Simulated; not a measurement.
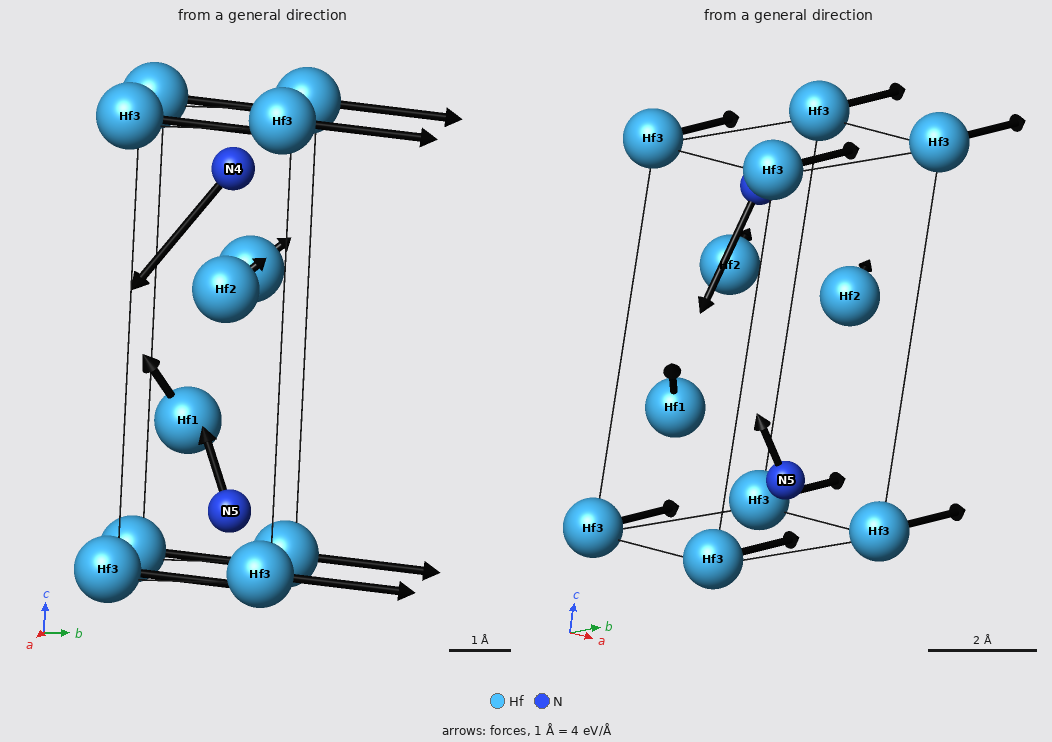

The structure above is drawn in spheres-only style and viewed from two general directions. The edges of the cell (the run's own, in a reduced setting) are marked. The arrows are the computed forces on the atoms.

System: Hf₃N₂. Level of theory: DFT PBEsol, scalar-relativistic, plane waves, PAW. Settings were a cutoff energy of 420 eV, k-points about 0.19 Å⁻¹ apart, Gaussian smearing of 0.15 eV, no spin polarisation.

Question: Is the structure at rest?

Answer: No. The atoms still feel forces of up to about 9.3 eV/Å, far above a usual threshold of 0.01 to 0.03 eV/Å.

The cell started as a structure listed in the Materials Project. The cell was then strained or its atoms displaced on purpose. It was run through an electronic-structure code as a DFT input.

The PBEsol single point behind this (5 atoms in its input) needed 2.3 min of wall time on 2 threads of Arm Neoverse V2, with a peak memory of 2.1 GiB. The host was shared, and the program was a development build.
